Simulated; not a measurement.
```
Ti O Li
1.0
     1.90900   -5.72700    4.88756
    -5.72700   -1.90900   -4.88756
     5.72700    1.90900   -4.88756
Ti O Li
10 20 1
Direct
  0.99908 0.00140 0.99877
  0.40178 0.60077 0.80128
  0.19849 0.79802 0.40129
  0.59877 0.39953 0.19988
  0.79584 0.19799 0.59804
  0.89612 0.34274 0.05341
  0.30128 0.95570 0.84565
  0.09892 0.14959 0.44995
  0.50921 0.75374 0.25661
  0.68854 0.54599 0.64376
  0.89517 0.14256 0.84395
  0.30229 0.74725 0.64643
  0.09890 0.94234 0.24266
  0.50620 0.54988 0.04832
  0.69157 0.34059 0.44286
  0.19520 0.59665 0.18564
  0.59874 0.19308 0.99359
  0.39853 0.39203 0.59659
  0.79925 0.99671 0.39274
  0.00235 0.78885 0.80065
  0.90061 0.55115 0.25873
  0.29685 0.15663 0.04955
  0.09894 0.35699 0.65726
  0.49990 0.95280 0.45683
  0.69773 0.75547 0.85211
  0.19456 0.00290 0.60283
  0.59878 0.60583 0.40620
  0.38751 0.79885 0.00269
  0.81014 0.41369 0.81052
  0.00298 0.20670 0.20740
  0.09892 0.64928 0.94968
```

Computed without spin polarisation; Hubbard U of 4 eV on Ti d only.

These are results of an electronic-structure code, DFT PBE+U, scalar-relativistic, plane waves, PAW, not measurements.

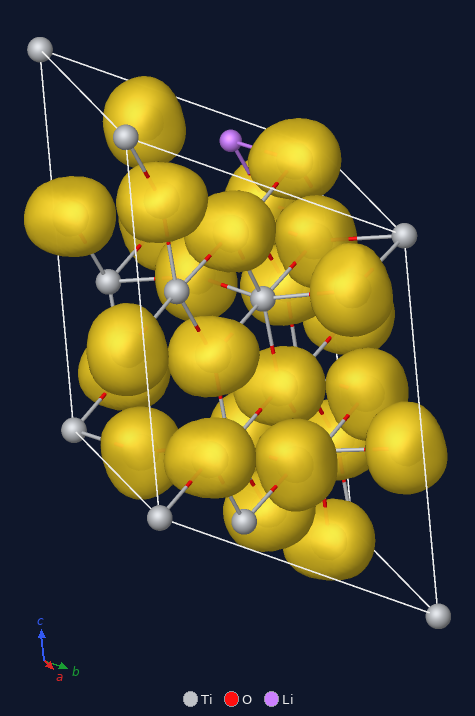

LiTi10O20 (cell charge +1, with a compensating background) (cell with a defect). Isosurface of the ELF at 0.7 (yellow), seen slightly off an axis. Core shells and regions of very low density are left out. Sticks mark near contacts.

Core electrons are frozen (PAW), and the valence fields are smoothed inside the atomic spheres.

Q: Describe the localisation domains.

A: The surface consists of 20 regions wrapped around O (the valence shell of each), counted in one cell of 31 atoms. Regions shared between cells count once. Profiles from the grid: Li–O (1.88 Å): the ELF peaks at about 0.85 in the valence shell of O, 0.6 Å from its nucleus, and falls to about 0.05 next to Li (an ionic contact with no shared pair). Ti–O (1.92 Å): the ELF peaks at about 0.85 in the valence shell of O, 0.6 Å from its nucleus, and is about 0.25 at the midpoint; no shared electron pair shows on this line.

Q: Does the calculation make it a metal, or give it a gap?

A: It is gapped, with a Kohn–Sham gap of 2.9 eV on the k-point mesh, an upper bound to the gap of this method.

Run time: the PBE+U relaxation behind this (31 atoms in its input) took 64 s of wall time on 4 threads of Arm Neoverse V1, with a peak memory of 1.3 GiB. The command was `dft run input.yaml --threads 4 --pin off --max-ram 10240MiB --backend cpu --events-out ev --progress --plain --runs-dir out`. The host was shared with other jobs. The program was a development build.
